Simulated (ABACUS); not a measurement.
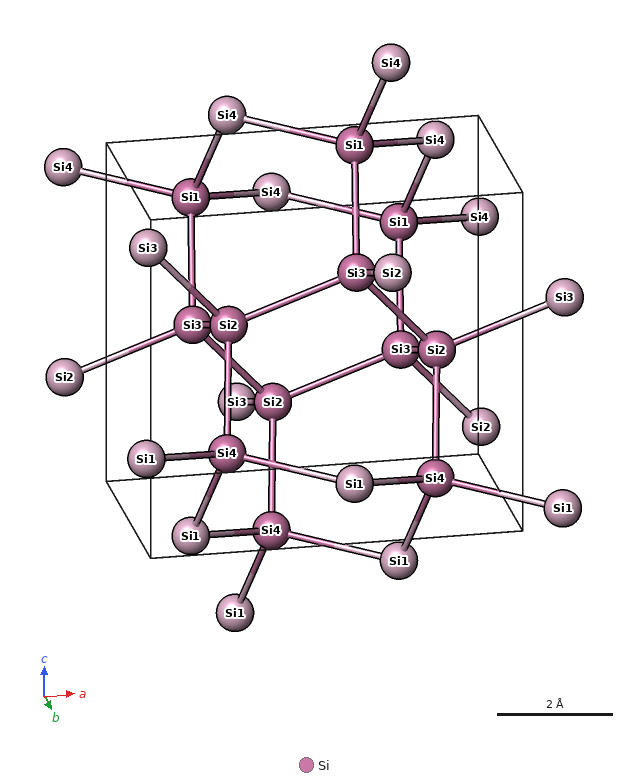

Figure 1. The input geometry (ball-and-stick view of the cell 2 times as large as that of the calculation, set on its symmetry axes, seen at an oblique angle; neighbours outside the cell are drawn fainter; atoms are numbered from 1 in the order of the input). An atom can appear more than once, as a periodic image.

Run report: Si, single-point calculation (part 1 of 2)

System: Si (P1, 4 atoms in the cell).
Method: Kohn-Sham DFT of a periodic cell, PBEsol, PseudoDojo NC SR 0.4.1 PBEsol standard, no spin polarisation (ABACUS 3.10.1).

The structure derives from a Materials Project entry. It belongs to a series of runs on one base structure; here: atoms moved at random by about 0.05 A.

## Log
```
ABACUS v3.10.1

               Atomic-orbital Based Ab-initio Computation at UStc

 ------------------------------------------------------------------------------------

 READING GENERAL INFORMATION
                           global_out_dir = OUT.Si/
                           global_in_card = INPUT
                               pseudo_dir = ./
                              orbital_dir =
                                    DSIZE = 4
                                    GSIZE = 1

 READING UNITCELL INFORMATION
                                    ntype = 1
                  lattice constant (Bohr) = 1.88973
              lattice constant (Angstrom) = 1

 READING ATOM TYPE 1
                               atom label = Si
                      L=0, number of zeta = 1
                      L=1, number of zeta = 1
                      L=2, number of zeta = 1
             number of atom for this type = 4

                        TOTAL ATOM NUMBER = 4
DIRECT COORDINATES
    atom                   x                   y                   z     mag                  vx                  vy                  vz
taud_Si1            0.6624090000        0.3337130000        0.9403250000  0.0000        0.0000000000        0.0000000000        0.0000000000
taud_Si2            0.3346860000        0.6586850000        0.4343140000  0.0000        0.0000000000        0.0000000000        0.0000000000
taud_Si3            0.6743670000        0.3454220000        0.5621860000  0.0000        0.0000000000        0.0000000000        0.0000000000
taud_Si4            0.3142490000        0.6473930000        0.0588250000  0.0000        0.0000000000        0.0000000000        0.0000000000

                          Volume (Bohr^3) = 543.259
                             Volume (A^3) = 80.5026

 Lattice vectors: (Cartesian coordinate: in unit of a_0)
             +3.83132                  +0                  +0
             -1.91566            +3.31802                  +0
                   +0                  +0            +6.33262
 Reciprocal vectors: (Cartesian coordinate: in unit of 2 pi/a_0)
            +0.261007           +0.150692                  -0
                   -0           +0.301385                  -0
                   +0                  -0           +0.157912
 The esolver type has been set to : ksdft_pw

                PAO radial cut off (Bohr) = 7

 Read in pseudopotential file is Si.upf
                     pseudopotential type = NC
          exchange-correlation functional = PBESOL
                 nonlocal core correction = 1
                        valence electrons = 4
                                     lmax = 2
                           number of zeta = 2
                     number of projectors = 6
                           L of projector = 0
                           L of projector = 0
                           L of projector = 1
                           L of projector = 1
                           L of projector = 2
                           L of projector = 2
     initial pseudo atomic orbital number = 16

 SETUP THE ELECTRONS NUMBER
            electron number of element Si = 4
      total electron number of element Si = 16
            AUTOSET number of electrons:  = 16
                           occupied bands = 8
                                   NBANDS = 12
                                   NLOCAL = 36

 SETUP THE PLANE WAVE BASIS
 energy cutoff for charge/potential (unit:Ry) = 144
            fft grid for charge/potential = [ 27, 27, 45 ]
                        fft grid division = [ 1, 1, 1 ]
        big fft grid for charge/potential = [ 27, 27, 45 ]
                                     nbxx = 32805
                                     nrxx = 32805

 SETUP PLANE WAVES FOR CHARGE/POTENTIAL
                    number of plane waves = 15891
                         number of sticks = 511

 PARALLEL PW FOR CHARGE/POTENTIAL
     PROC   COLUMNS(POT)             PW
        1            511          15891
 --------------- sum -------------------
        1            511          15891
                            number of |g| = 825
                                  max |g| = 13.025
                                  min |g| = 0

----------- Double Check Mixing Parameters Begin ------------
mixing_type: broyden
mixing_beta: 0.7
mixing_gg0: 1
mixing_gg0_min: 0.1
mixing_ndim: 8
----------- Double Check Mixing Parameters End ------------

 LATTICE VECTORS: (CARTESIAN COORDINATE: IN UNIT OF A0)
             +3.83132                  +0                  +0
             -1.91566            +3.31802                  +0
                   +0                  +0            +6.33262
                       right hand lattice = 1
                                   NORM_A = 3.83132
                                   NORM_B = 3.83132
                                   NORM_C = 6.33262
                           ALPHA (DEGREE) = 90
                           BETA  (DEGREE) = 90
                           GAMMA (DEGREE) = 120

 The lattice vectors have been changed (STRU_SIMPLE.cif)

(for optimal symmetric configuration:)
                             BRAVAIS TYPE = 4
                     BRAVAIS LATTICE NAME = 04. Hexagonal cell
                                    ibrav = 4
                                    IBRAV = 4
                                  BRAVAIS = HEXAGONAL CELL
                       LATTICE CONSTANT A = 3.83132
                                C/A RATIO = 1.65286
Original cell was already a primitive cell.
                        ROTATION MATRICES = 24
              PURE POINT GROUP OPERATIONS = 1
                   SPACE GROUP OPERATIONS = 1
                              POINT GROUP = C_1
               POINT GROUP IN SPACE GROUP = C_1

 SETUP K-POINTS
                                    nspin = 1
                   Input type of k points = Monkhorst-Pack(Gamma)
                                   nkstot = 256
                       right hand lattice = 1
(for reciprocal lattice: )
                             BRAVAIS TYPE = 4
                     BRAVAIS LATTICE NAME = 04. Hexagonal cell
                                    ibrav = 4
                       right hand lattice = 1
(for k-lattice: )
                             BRAVAIS TYPE = 4
                     BRAVAIS LATTICE NAME = 04. Hexagonal cell
                                    ibrav = 4
                       right hand lattice = 1
                        ROTATION MATRICES = 24
                               nkstot_ibz = 132
K-POINTS REDUCTION ACCORDING TO SYMMETRY
     IBZ    DIRECT_X    DIRECT_Y    DIRECT_Z  WEIGHT  ibz2bz
       1  0.00000000  0.00000000  0.00000000  0.0039       0
       2  0.12500000  0.00000000  0.00000000  0.0078       1
       3  0.25000000  0.00000000  0.00000000  0.0078       2
       4  0.37500000  0.00000000  0.00000000  0.0078       3
       5  0.50000000  0.00000000  0.00000000  0.0039       4
       6  0.00000000  0.12500000  0.00000000  0.0078       8
       7  0.12500000  0.12500000  0.00000000  0.0078       9
       8  0.25000000  0.12500000  0.00000000  0.0078      10
       9  0.37500000  0.12500000  0.00000000  0.0078      11
      10  0.50000000  0.12500000  0.00000000  0.0078      12
      11  0.37500000 -0.12500000  0.00000000  0.0078      13
      12  0.25000000 -0.12500000  0.00000000  0.0078      14
      13 -0.12500000  0.12500000  0.00000000  0.0078      15
      14  0.00000000  0.25000000  0.00000000  0.0078      16
      15  0.12500000  0.25000000  0.00000000  0.0078      17
      16  0.25000000  0.25000000  0.00000000  0.0078      18
      17  0.37500000  0.25000000  0.00000000  0.0078      19
      18  0.50000000  0.25000000  0.00000000  0.0078      20
      19  0.37500000 -0.25000000  0.00000000  0.0078      21
      20 -0.25000000  0.25000000  0.00000000  0.0078      22
      21 -0.12500000  0.25000000  0.00000000  0.0078      23
      22  0.00000000  0.37500000  0.00000000  0.0078      24
      23  0.12500000  0.37500000  0.00000000  0.0078      25
      24  0.25000000  0.37500000  0.00000000  0.0078      26
      25  0.37500000  0.37500000  0.00000000  0.0078      27
      26  0.50000000  0.37500000  0.00000000  0.0078      28
      27 -0.37500000  0.37500000  0.00000000  0.0078      29
      28 -0.25000000  0.37500000  0.00000000  0.0078      30
      29 -0.12500000  0.37500000  0.00000000  0.0078      31
      30  0.00000000  0.50000000  0.00000000  0.0039      32
[... 102 further k points ...]

                               nkstot now = 132
[... K-POINTS DIRECT COORDINATES: 132 rows ...]

           k-point number in this process = 33
       minimum distributed K point number = 33
[... stars of the k points ...]

[... K-POINTS CARTESIAN COORDINATES: 33 rows ...]

[... K-POINTS DIRECT COORDINATES: 33 rows ...]

 SETUP PLANE WAVES FOR WAVE FUNCTIONS
     energy cutoff for wavefunc (unit:Ry) = 36
              fft grid for wave functions = [ 27, 27, 45 ]
                    number of plane waves = 2815
                         number of sticks = 163

 PARALLEL PW FOR WAVE FUNCTIONS
     PROC   COLUMNS(POT)             PW
        1            163           2815
 --------------- sum -------------------
        1            163           2815

 SETUP NONLOCAL PSEUDOPOTENTIALS IN PLANE WAVE BASIS
 Si non-local projectors:
 projector 1 L=0
 projector 2 L=0
 projector 3 L=1
 projector 4 L=1
 projector 5 L=2
 projector 6 L=2
      TOTAL NUMBER OF NONLOCAL PROJECTORS = 72

 Init Non-Local PseudoPotential table :
 Init Non-Local-Pseudopotential done.

                                     npwx = 1994

 Make real space PAO into reciprocal space.
       max mesh points in Pseudopotential = 701
     dq(describe PAO in reciprocal space) = 0.01
                                    max q = 724

 number of pseudo atomic orbitals for Si is 2
WARNING: norm of atomic wavefunction # 1 of atomic type Si is 0.999877, renormalized
WARNING: norm of atomic wavefunction # 2 of atomic type Si is 0.99628, renormalized

 -------------------------------------------
 SELF-CONSISTENT
 -------------------------------------------
                                 init_chg = atomic

 PW ALGORITHM --------------- ION=   1  ELEC=   1--------------------------------
 Notice: Threshold on eigenvalues was too large.
 hsover_error=0.16 > DRHO=0.107565
 Origin diag ethr = 0.01
 New diag ethr = 0.000672282

 Density error is 0.108437192385
                          Error Threshold = 0.000672281545019
----------------------------------------------------------
     Energy           Rydberg                 eV
----------------------------------------------------------
 E_KohnSham     -33.8413720468       -460.4354879749
 E_Harris       -33.4144363293       -454.6267295365
 E_Fermi        0.4559974482         6.2041635688
----------------------------------------------------------

 PW ALGORITHM --------------- ION=   1  ELEC=   2--------------------------------

 Density error is 0.00800777750309
                          Error Threshold = 0.000677732452406
----------------------------------------------------------
     Energy           Rydberg                 eV
----------------------------------------------------------
 E_KohnSham     -33.8431682959       -460.4599271977
 E_Harris       -33.7203848793       -458.7893731113
 E_Fermi        0.4746679539         6.4581888315
----------------------------------------------------------

 PW ALGORITHM --------------- ION=   1  ELEC=   3--------------------------------

 Density error is 9.2663751701e-05
                          Error Threshold = 5.00486093943e-05
----------------------------------------------------------
     Energy           Rydberg                 eV
```

Command: `OMP_NUM_THREADS=1 mpirun -np 4 abacus > log`.
